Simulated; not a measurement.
**NbC (Niobocarbide): further runs on the relaxed cell**

This session takes NbC (Niobocarbide) and sets out to compute bands, density of states and charges, compare with the cell as listed and measure the bulk modulus from energies at several volumes.

Computed with an electronic-structure code (DFT PBE, scalar-relativistic, plane waves, PAW, unless a step's input says otherwise).

1 further run of the same task is left out (set aside as unsound or not needed).

### 1 Starting point

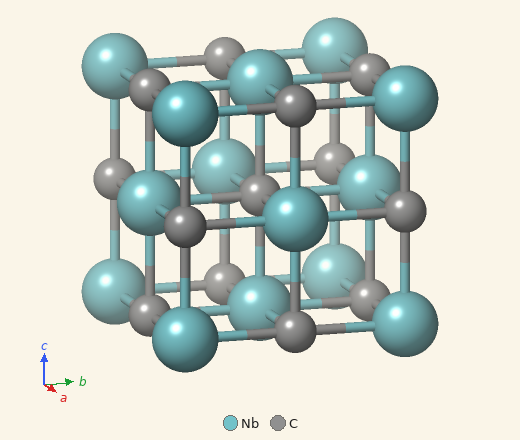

Start, viewed slightly off an axis; niobium teal, carbon grey. Atoms on the faces are drawn again on the opposite ones. The cell drawn here is the conventional one.

Coordinates:

```xyz
2
Lattice="0.0000 2.2425 2.2425 2.2425 0.0000 2.2425 2.2425 2.2425 0.0000" Properties=species:S:1:pos:R:3 pbc="T T T"
Nb    0.0000    0.0000    0.0000
C     2.2425    2.2425    2.2425
```

It is the result of an earlier relaxation at this level (volume 11.28 Å³/atom; gap on the mesh: none (metal)).

### 2 Bands, states and charges

Input file input.yaml:

```yaml
crystal:
  lattice:
    - [0.0, 2.2425431901, 2.2425431901]
    - [2.2425431901, 0.0, 2.2425431901]
    - [2.2425431901, 2.2425431901, 0.0]
  atoms:
    - { symbol: Nb, position: [0.0, 0.0, 0.0] }
    - { symbol: C, position: [0.5, 0.5, 0.5] }
basis:
  ecutwfc: 420
kpoints:
  mp_grid: { grid: [16, 16, 16] }
  band_path:
    path:
      - [[0.0, 0.0, 0.0], [0.5, 0.0, 0.5], [0.625, 0.25, 0.625]]
      - [[0.375, 0.375, 0.75], [0.0, 0.0, 0.0], [0.5, 0.5, 0.5], [0.5, 0.25, 0.75], [0.5, 0.0, 0.5]]
    npoints: 14
hamiltonian:
  xc: pbe
scf:
  occupations: { method: gaussian, width: 0.1 }
  n_extra_bands: 6
output:
  forces: true
  stress: true
  eigenvalues: true
  populations: true
  dos: { projected: true, de: 0.02, nscf_kmesh: { grid: [24, 24, 24] } }
  bader: true
  write_density: true
  write_potential: true
  elf: true
  volumetric_format: npy
```

The run is started by

```sh
$ dft run input.yaml --threads 1 --pin off --max-ram 2560MiB --backend cpu --events-out ev --progress --plain --runs-dir out
```

Log:

```text
Warning: RAYON_NUM_THREADS=1 ignored (pool sized by the plan → 1); use --threads N
scf.n_extra_bands = 6 over 9 filled bands (N_el = 17.0): the run solves 15 bands
Engine: dft, x86_64-unknown-linux-gnu
Pseudopotentials: kind: paw
Pseudopotential: Nb, paw, valence charge 13, recommended cutoff 420 eV (normal), Nb.paw
Pseudopotential: C, paw, valence charge 4, recommended cutoff 420 eV (normal), C.paw
Functional definition: PBE
  parameter kappa = 0.804
  parameter beta = 0.06672455060314922
  exchange = pbe_x(kappa = kappa, mu = beta*pi^2/3)
  correlation = pbe_c(beta = beta)
Crystal: 2 atoms, lattice volume = 22.555 Å³
Basis set: ecut = 420 eV, 459 PW (Γ), exchange–correlation on 48×48×48 points (8 copies of the dense FFT grid, shifted against one another)
Bands: 15, of which v1, the nominal top of the filled ones, is band 9 counted from 1 (8 counted from 0)
Symmetry: 48 space group operations
Space group: Fm-3m (ITA 225), of the structure as read, at distance tolerance 2.8e-5 Å
k-points: 145 of 4096
Non-local potential: Nb, projectors of the file, l = 0: 3, l = 1: 2, l = 2: 2, l = 3: 1
Non-local potential: C, projectors of the file, l = 0: 2, l = 1: 2, l = 2: 1
PAW form: soft (Blöchl's): semilocal exchange-correlation on the pseudo side does not see the compensation charge
PAW one-centre angular grid: Nb, 590 points (default); XC on 64 Gauss nodes
PAW one-centre angular grid: C, 110 points (default); XC on 64 Gauss nodes
Initial density: superposition of atomic densities (neutral atoms: chi_scale 0, normalization atom), corrected by the library's trained network
Initial wavefunctions: pseudopotential atomic-orbital guess
Functional: x = pbe(κ = 0.804, μ = 0.2195149727645171), c = pbe(β = 0.06672455060314922)
SCF iter   1: F=—  HF=-4804.319299 eV  |F-HF|=—  |Δ(HF+E_count)|=         —  Δρ=4.67e-3  dr2=6.42e-3  ethr=1.77e-3  ⟨swp⟩=5.0  Hψ=11795  notcnv=0
preconditioner: auto → none  [metal: Δε(μ)=0.019 eV  Ē_g=11.655 eV  σ=0.100 eV  W_gap=0.11  n_scr=8 (ndim 8)  ℏωp=23.5 eV  f_vac=0.000  D(μ)=0.72/eV (n_scr^D=0)  sad-step TF]
SCF iter   2: F=—  HF=-4804.318455 eV  |F-HF|=—  |Δ(HF+E_count)|=   8.45e-4  Δρ=3.48e-3  dr2=3.71e-3  ethr=3.78e-5  ⟨swp⟩=1.0  Hψ=3344  notcnv=0
SCF iter   3: F=—  HF=-4804.317750 eV  |F-HF|=—  |Δ(HF+E_count)|=   7.04e-4  Δρ=7.78e-4  dr2=1.97e-4  ethr=2.18e-5  ⟨swp⟩=1.5  Hψ=2105  notcnv=0
SCF iter   4: F=—  HF=-4804.317704 eV  |F-HF|=—  |Δ(HF+E_count)|=   4.67e-5  Δρ=1.07e-4  dr2=2.10e-6  ethr=1.16e-6  ⟨swp⟩=1.9  Hψ=2290  notcnv=0
SCF iter   5: F=—  HF=-4804.317703 eV  |F-HF|=—  |Δ(HF+E_count)|=   6.30e-7  Δρ=3.04e-5  dr2=1.28e-7  ethr=1.23e-8  ⟨swp⟩=2.6  Hψ=3054  notcnv=0
SCF iter   6: F=-4804.317703 eV  HF=-4804.317703 eV  |F-HF|=3.06e-9  |Δ(HF+E_count)|=   4.24e-8  Δρ=3.56e-6  dr2=3.74e-9  ethr=5.88e-10  ⟨swp⟩=9.9  Hψ=12652  notcnv=0
SCF 1 converged in 6 iterations: F = -4804.317703 eV  dr2 = 3.74e-9
NSCF: frozen V_eff on 86 k-points
NSCF: frozen V_eff on 413 k-points
SCF converged after 6 iterations
Free energy (F): -4804.317703 eV
Harris-Foulkes:  -4804.317703 eV  (|F-HF|=3.06e-9)
Internal energy: -4804.314009 eV  (E = F + TS)
E sigma→0 (E₀):  -4804.315856 eV
Entropy (-TS):   -0.003694 eV (-1.847 meV/atom)
Fermi energy:    18.560493 eV
--- Per-component energies (eV) ---
  E_band       = -36.423737
  E_kinetic    = 483.862223
  E_local      = -707.030565  (includes V_loc(G=0)·N_el)
  E_nonlocal   = 143.741525
  E_hartree    = 214.912893
  E_xc         = -224.992821
  E_vxc        = -274.420768  (∫ρ·V_xc dr)
  E_paw        = -3171.278967  (= ΣΔE_a)
  E_vpaw       = -112.401452  (= ΣTr[D̂ρ^β])
  E_aug_tail   = 0.000018  (compensation charges beyond the density's cutoff)
  E_ewald      = -1543.528315
  E_smearing   = -0.003694  (= −TS)
  E_closure    = 0.000000  (closes the sum)
  Σ components = -4804.317703   (vs F -4804.317703, Δ=0.00e0)
--- Forces (eV/Å), atoms counted from 1 ---
  atom   1  Nb    -0.00000000     0.00000000    -0.00000000
  atom   2  C      0.00000000    -0.00000000    -0.00000000
  max |Σ_I F_I| component: 4.60e-30 eV/Å
--- Stress (GPa, compression-positive) ---
       -0.009155      -0.000000      -0.000000
        0.000000      -0.009155      -0.000000
        0.000000       0.000000      -0.009155
  P = ⅓ Tr σ = -0.0092 GPa (-0.092 kbar)
--- Band table (eV; the first three rows and the last of 145) ---
  k-point 0: bands = ["-37.1748", "-12.9031", "-12.9031", "-12.9031", "5.1986", "17.2861", "17.2861", "17.2861", "18.3610", "18.3610", "18.3610", "18.9230", "18.9230", "26.0809", "28.5277"]
  k-point 1: bands = ["-37.1709", "-12.9359", "-12.9061", "-12.9061", "5.2963", "16.8260", "17.1159", "17.1159", "17.7888", "17.7888", "18.6264", "19.8593", "19.8593", "26.2675", "28.7646"]
  k-point 2: bands = ["-37.1599", "-13.0285", "-12.9148", "-12.9148", "5.5805", "15.9448", "16.3319", "16.3319", "17.8680", "17.8680", "18.9973", "21.1332", "21.1332", "26.7486", "29.4089"]
  k-point 144: bands = ["-37.0384", "-13.3997", "-13.3997", "-13.1953", "7.3307", "13.9845", "14.2256", "14.2256", "20.0948", "20.0948", "21.7629", "23.7008", "23.8659", "31.4577", "31.4577"]
--- Löwdin populations: 2 sites ---
  site symbol       q [e]
     0     Nb     12.3037
     1      C      4.6493
  spilling = 0.002767 (of n_electrons = 17.000000)
--- Bader charges: 2 sites ---
  site symbol  charge [e]  shift [e]
     0     Nb      1.7534     0.0015
     1      C     -1.7534     0.0015
  estimated error of the sums over rays = 7.0e-4 e
```

It took 25 s on 1 thread of Intel Xeon Platinum 8259CL at 2.50GHz (Skylake/Cascade Lake), shared host; peak memory 0.48 GiB.

Site by site:

```csv
atom,Löwdin electrons,Bader charge (e),Bader volume (Å³)
Nb1,12.30,+1.75,11.1
C2,4.65,-1.75,11.4
```

bands.tsv at the labelled points (eV, zero at the Fermi level; the bands nearest the Fermi level):

```
point  band 6  band 7  band 8  band 9  band 10  band 11  band 12  band 13
    Γ   -1.27   -1.27   -1.27   -0.20    -0.20    -0.20     0.36     0.36
    X   -4.10   -3.83   -1.29   -1.29     1.97     3.19     3.19     6.37
    U   -5.09   -4.18   -3.45   -0.29     2.46     3.38     5.51     5.78
    K   -5.09   -4.18   -3.45   -0.29     2.46     3.38     5.51     5.78
    Γ   -1.27   -1.27   -1.27   -0.20    -0.20    -0.20     0.36     0.36
    L   -7.47   -5.05   -5.05    2.12     2.12     3.53     5.76     8.82
    W   -4.58   -4.33   -4.33    1.53     1.53     3.20     5.14     5.30
    X   -4.10   -3.83   -1.29   -1.29     1.97     3.19     3.19     6.37
```

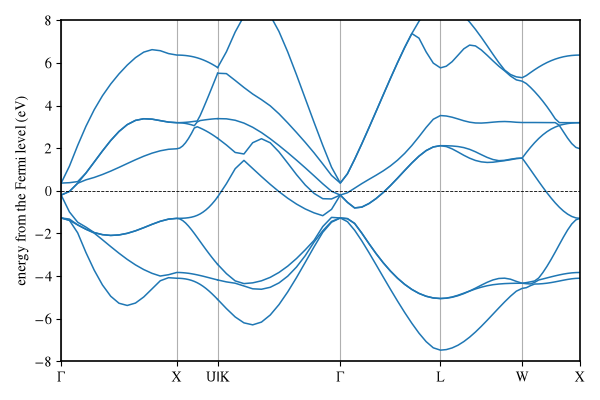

Bands along the path. Deeper bands lie below the window drawn.

States per cell in windows of 1 eV, from dos.tsv and pdos.tsv (zero at the Fermi level):

| from | to | total | Nb 4d | C 2p |
| --- | --- | --- | --- | --- |
| -8 | -7 | 0.07 | 0.03 | 0.03 |
| -7 | -6 | 0.57 | 0.24 | 0.25 |
| -6 | -5 | 0.91 | 0.36 | 0.45 |
| -5 | -4 | 2.91 | 1.41 | 1.36 |
| -4 | -3 | 1.04 | 0.54 | 0.47 |
| -3 | -2 | 0.43 | 0.19 | 0.22 |
| -2 | -1 | 0.41 | 0.21 | 0.19 |
| -1 | 0 | 0.66 | 0.44 | 0.19 |
| 0 | 1 | 0.88 | 0.66 | 0.18 |
| 1 | 2 | 1.41 | 1.13 | 0.22 |
| 2 | 3 | 1.62 | 1.25 | 0.29 |
| 3 | 4 | 1.74 | 1.23 | 0.42 |
| 4 | 5 | 0.59 | 0.31 | 0.18 |
| 5 | 6 | 0.75 | 0.36 | 0.19 |

Below -8 eV lie 10 or so more states.

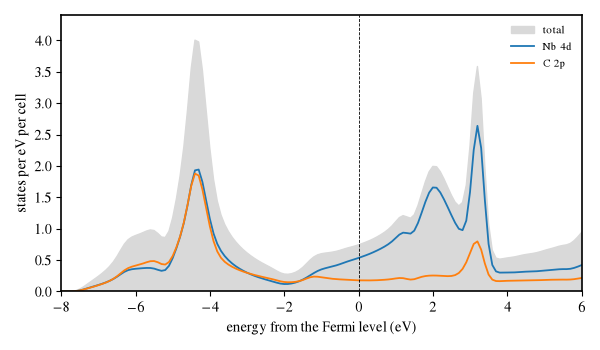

Total and projected density of states, smoothed over about 0.40 eV.

Axes a, b and c in the maps are those of this run's conventional cell (a, b, c = 4.485, 4.485, 4.485 Å).

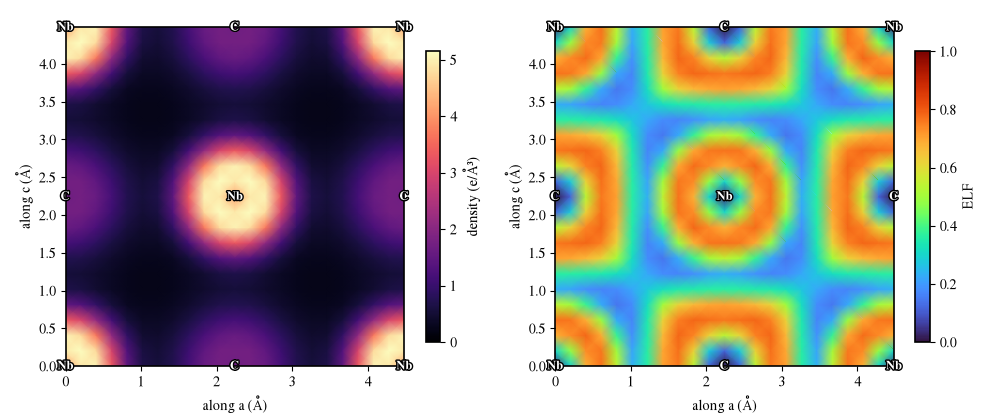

Density (left) and ELF (right) in a lattice plane of the grid's cell (edges 4.49 and 4.49 Å, at 0.000 of the third edge), which holds Nb and C. Only atoms in the plane are labelled. Both are smooth fields of the valence electrons: close to the nuclei they are not physical.

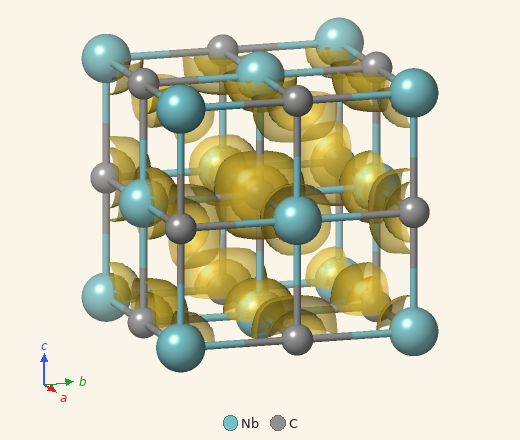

Surface of ELF = 0.73, drawn in one cell.

The highest ELF values outside the cores: 0.79 in the shell around C, 0.7 Å from C.

### 3 The cell as listed, for comparison

Input file input.yaml:

```yaml
crystal:
  lattice:
    - [0.0, 2.23455, 2.23455]
    - [2.23455, 0.0, 2.23455]
    - [2.23455, 2.23455, 0.0]
  atoms:
    - { symbol: Nb, position: [0.0, 0.0, 0.0] }
    - { symbol: C, position: [0.5, 0.5, 0.5] }
basis:
  ecutwfc: 420
kpoints:
  mp_grid: { grid: [16, 16, 16] }
hamiltonian:
  xc: pbe
scf:
  occupations: { method: gaussian, width: 0.1 }
output:
  forces: true
  stress: true
  eigenvalues: true
  populations: true
```

The run is started by

```sh
$ dft run input.yaml --threads 1 --pin off --max-ram 2560MiB --backend cpu --events-out ev --progress --plain --runs-dir out
```

Log (excerpt; [...] marks lines left out):

```text
Warning: RAYON_NUM_THREADS=1 ignored (pool sized by the plan → 1); use --threads N
[...]
[... 4 set-up lines as earlier in the session ...]
[...]
Crystal: 2 atoms, lattice volume = 22.315 Å³
Basis set: ecut = 420 eV, 411 PW (Γ), exchange–correlation on 48×48×48 points (8 copies of the dense FFT grid, shifted against one another)
Bands: 13, of which v1, the nominal top of the filled ones, is band 9 counted from 1 (8 counted from 0)
[... 2 set-up lines as earlier in the session ...]
k-points: 145 of 4096
[...]
SCF iter   1: F=—  HF=-4804.316602 eV  |F-HF|=—  |Δ(HF+E_count)|=         —  Δρ=4.52e-3  dr2=5.90e-3  ethr=1.77e-3  ⟨swp⟩=5.0  Hψ=9633  notcnv=0
[...]
SCF converged after 6 iterations
Free energy (F): -4804.315270 eV
[...]
E sigma→0 (E₀):  -4804.313447 eV
Entropy (-TS):   -0.003646 eV (-1.823 meV/atom)
Fermi energy:    18.784128 eV
[...]
--- Forces (eV/Å), atoms counted from 1 ---
  atom   1  Nb    -0.00000000    -0.00000000    -0.00000000
  atom   2  C      0.00000000    -0.00000000    -0.00000000
[...]
--- Stress (GPa, compression-positive) ---
        3.282639      -0.000000       0.000000
       -0.000000       3.282639      -0.000000
        0.000000       0.000000       3.282639
  P = ⅓ Tr σ = 3.2826 GPa (32.826 kbar)
--- Band table (eV; the first three rows and the last of 145) ---
  k-point 0: bands = ["-36.9321", "-12.6527", "-12.6527", "-12.6527", "5.3657", "17.4916", "17.4916", "17.4916", "18.5771", "18.5771", "18.5771", "19.1560", "19.1560"]
[...]
--- Löwdin populations: 2 sites ---
  site symbol       q [e]
     0     Nb     12.3078
     1      C      4.6454
  spilling = 0.002751 (of n_electrons = 17.000000)
```

It took 3.6 s on 1 thread of Intel Xeon Platinum 8259CL at 2.50GHz (Skylake/Cascade Lake), shared host; peak memory 0.47 GiB.

Site by site:

```csv
atom,Löwdin electrons
Nb1,12.31
C2,4.65
```

### 4 The cell scaled to 0.97 of its volume

input.yaml, as its differences from that of step 3:

```diff
@@ -2,5 +2,5 @@
   lattice:
-    - [0.0, 2.23455, 2.23455]
-    - [2.23455, 0.0, 2.23455]
-    - [2.23455, 2.23455, 0.0]
+    - [0.0, 2.2198896899, 2.2198896899]
+    - [2.2198896899, 0.0, 2.2198896899]
+    - [2.2198896899, 2.2198896899, 0.0]
   atoms:
@@ -20,2 +20 @@
   eigenvalues: true
-  populations: true
```

The run is started by

```sh
$ dft run input.yaml --threads 1 --pin off --max-ram 2560MiB --backend cpu --events-out ev --progress --plain --runs-dir out
```

Log (excerpt; [...] marks lines left out):

```text
Warning: RAYON_NUM_THREADS=1 ignored (pool sized by the plan → 1); use --threads N
[...]
[... 4 set-up lines as earlier in the session ...]
[...]
Crystal: 2 atoms, lattice volume = 21.879 Å³
Basis set: ecut = 420 eV, 411 PW (Γ), exchange–correlation on 48×48×48 points (8 copies of the dense FFT grid, shifted against one another)
Bands: 13, of which v1, the nominal top of the filled ones, is band 9 counted from 1 (8 counted from 0)
[... 2 set-up lines as earlier in the session ...]
k-points: 145 of 4096
[...]
SCF iter   1: F=—  HF=-4804.298726 eV  |F-HF|=—  |Δ(HF+E_count)|=         —  Δρ=4.19e-3  dr2=4.88e-3  ethr=1.77e-3  ⟨swp⟩=5.0  Hψ=9655  notcnv=0
[...]
SCF iter   6: F=-4804.297647 eV  HF=-4804.297647 eV  |F-HF|=8.14e-10  |Δ(HF+E_count)|=   5.71e-8  Δρ=2.00e-6  dr2=1.04e-9  ethr=2.57e-10  ⟨swp⟩=3.2  Hψ=6866  notcnv=0
[...]
SCF converged after 6 iterations
Free energy (F): -4804.297647 eV
[...]
E sigma→0 (E₀):  -4804.295868 eV
Entropy (-TS):   -0.003559 eV (-1.780 meV/atom)
Fermi energy:    19.201243 eV
[...]
--- Forces (eV/Å), atoms counted from 1 ---
  atom   1  Nb    -0.00000000    -0.00000000     0.00000000
  atom   2  C      0.00000000    -0.00000000     0.00000000
[...]
--- Stress (GPa, compression-positive) ---
        9.748087      -0.000000       0.000000
       -0.000000       9.748087       0.000000
       -0.000000       0.000000       9.748087
  P = ⅓ Tr σ = 9.7481 GPa (97.481 kbar)
--- Band table (eV; the first three rows and the last of 145) ---
  k-point 0: bands = ["-36.4802", "-12.1858", "-12.1858", "-12.1858", "5.6796", "17.8741", "17.8741", "17.8741", "18.9774", "18.9774", "18.9774", "19.5906", "19.5906"]
[...]
```

Wall time 2.6 s (1 thread of Intel Xeon Platinum 8259CL at 2.50GHz (Skylake/Cascade Lake), shared host); peak memory 0.45 GiB.

### 5 Volume × 1.03

input.yaml, as its differences from that of step 4:

```diff
@@ -2,5 +2,5 @@
   lattice:
-    - [0.0, 2.2198896899, 2.2198896899]
-    - [2.2198896899, 0.0, 2.2198896899]
-    - [2.2198896899, 2.2198896899, 0.0]
+    - [0.0, 2.2647480321, 2.2647480321]
+    - [2.2647480321, 0.0, 2.2647480321]
+    - [2.2647480321, 2.2647480321, 0.0]
   atoms:
```

The run is started by

```sh
$ dft run input.yaml --threads 1 --pin off --max-ram 2560MiB --backend cpu --events-out ev --progress --plain --runs-dir out
```

Log (excerpt; [...] marks lines left out):

```text
[...]
SCF converged after 6 iterations
Free energy (F): -4804.299584 eV
[...]
E sigma→0 (E₀):  -4804.297668 eV
Entropy (-TS):   -0.003830 eV (-1.915 meV/atom)
Fermi energy:    17.952808 eV
[...]
--- Forces (eV/Å), atoms counted from 1 ---
  atom   1  Nb    -0.00000000     0.00000000     0.00000000
  atom   2  C      0.00000000    -0.00000000     0.00000000
[...]
--- Stress (GPa, compression-positive) ---
       -8.350547      -0.000000       0.000000
        0.000000      -8.350547       0.000000
       -0.000000      -0.000000      -8.350547
  P = ⅓ Tr σ = -8.3505 GPa (-83.505 kbar)
--- Band table (eV; the first three rows and the last of 145) ---
  k-point 0: bands = ["-37.8355", "-13.5827", "-13.5827", "-13.5827", "4.7491", "16.7277", "16.7277", "16.7277", "17.7779", "17.7779", "17.7779", "18.2901", "18.2901"]
[...]
```

Wall time 3 s (1 thread of Intel Xeon Platinum 8259CL at 2.50GHz (Skylake/Cascade Lake), shared host); peak memory 0.46 GiB.

### 6 Point at V/V0 = 0.94

input.yaml, as its differences from that of step 5:

```diff
@@ -2,5 +2,5 @@
   lattice:
-    - [0.0, 2.2647480321, 2.2647480321]
-    - [2.2647480321, 0.0, 2.2647480321]
-    - [2.2647480321, 2.2647480321, 0.0]
+    - [0.0, 2.1967641572, 2.1967641572]
+    - [2.1967641572, 0.0, 2.1967641572]
+    - [2.1967641572, 2.1967641572, 0.0]
   atoms:
```

The run is started by

```sh
$ dft run input.yaml --threads 1 --pin off --max-ram 2560MiB --backend cpu --events-out ev --progress --plain --runs-dir out
```

Log (excerpt; [...] marks lines left out):

```text
[...]
SCF converged after 6 iterations
Free energy (F): -4804.233020 eV
[...]
E sigma→0 (E₀):  -4804.231312 eV
Entropy (-TS):   -0.003416 eV (-1.708 meV/atom)
Fermi energy:    19.877995 eV
[...]
--- Forces (eV/Å), atoms counted from 1 ---
  atom   1  Nb    -0.00000000     0.00000000     0.00000000
  atom   2  C      0.00000000    -0.00000000     0.00000000
[...]
--- Stress (GPa, compression-positive) ---
       21.161165      -0.000000       0.000000
       -0.000000      21.161165      -0.000000
        0.000000       0.000000      21.161165
  P = ⅓ Tr σ = 21.1612 GPa (211.612 kbar)
--- Band table (eV; the first three rows and the last of 145) ---
  k-point 0: bands = ["-35.7493", "-11.4280", "-11.4280", "-11.4280", "6.1956", "18.4937", "18.4937", "18.4937", "19.6271", "19.6271", "19.6271", "20.2957", "20.2957"]
[...]
```

Wall time 2.9 s (1 thread of Intel Xeon Platinum 8259CL at 2.50GHz (Skylake/Cascade Lake), shared host); peak memory 0.45 GiB.

### 7 Point at V/V0 = 1.06

input.yaml, as its differences from that of step 6:

```diff
@@ -2,5 +2,5 @@
   lattice:
-    - [0.0, 2.1967641572, 2.1967641572]
-    - [2.1967641572, 0.0, 2.1967641572]
-    - [2.1967641572, 2.1967641572, 0.0]
+    - [0.0, 2.2865257914, 2.2865257914]
+    - [2.2865257914, 0.0, 2.2865257914]
+    - [2.2865257914, 2.2865257914, 0.0]
   atoms:
```

The run is started by

```sh
$ dft run input.yaml --threads 1 --pin off --max-ram 2560MiB --backend cpu --events-out ev --progress --plain --runs-dir out
```

Log (excerpt; [...] marks lines left out):

```text
Warning: RAYON_NUM_THREADS=1 ignored (pool sized by the plan → 1); use --threads N
[...]
[... 4 set-up lines as earlier in the session ...]
[...]
Crystal: 2 atoms, lattice volume = 23.909 Å³
Basis set: ecut = 420 eV, 459 PW (Γ), exchange–correlation on 48×48×48 points (8 copies of the dense FFT grid, shifted against one another)
Bands: 13, of which v1, the nominal top of the filled ones, is band 9 counted from 1 (8 counted from 0)
[... 1 set-up line as earlier in the session ...]
Space group: Fm-3m (ITA 225), of the structure as read, at distance tolerance 2.9e-5 Å
k-points: 145 of 4096
[...]
SCF iter   1: F=—  HF=-4804.251036 eV  |F-HF|=—  |Δ(HF+E_count)|=         —  Δρ=5.38e-3  dr2=9.43e-3  ethr=1.77e-3  ⟨swp⟩=5.1  Hψ=9548  notcnv=0
[...]
SCF iter   6: F=-4804.248880 eV  HF=-4804.248880 eV  |F-HF|=3.66e-9  |Δ(HF+E_count)|=   7.88e-8  Δρ=3.95e-6  dr2=4.67e-9  ethr=4.52e-10  ⟨swp⟩=3.3  Hψ=6920  notcnv=0
[...]
SCF converged after 6 iterations
Free energy (F): -4804.248880 eV
[...]
E sigma→0 (E₀):  -4804.246894 eV
Entropy (-TS):   -0.003971 eV (-1.986 meV/atom)
Fermi energy:    17.375583 eV
[...]
--- Forces (eV/Å), atoms counted from 1 ---
  atom   1  Nb    -0.00000000     0.00000000     0.00000000
  atom   2  C      0.00000000    -0.00000000    -0.00000000
[...]
--- Stress (GPa, compression-positive) ---
      -15.477352      -0.000000      -0.000000
       -0.000000     -15.477352       0.000000
       -0.000000       0.000000     -15.477352
  P = ⅓ Tr σ = -15.4774 GPa (-154.774 kbar)
--- Band table (eV; the first three rows and the last of 145) ---
  k-point 0: bands = ["-38.4645", "-14.2277", "-14.2277", "-14.2277", "4.3279", "16.1964", "16.1964", "16.1964", "17.2244", "17.2244", "17.2244", "17.6891", "17.6891"]
[...]
```

Wall time 3.5 s (1 thread of Intel Xeon Platinum 8259CL at 2.50GHz (Skylake/Cascade Lake), shared host); peak memory 0.44 GiB.

(Continued in part 2 of 2.)
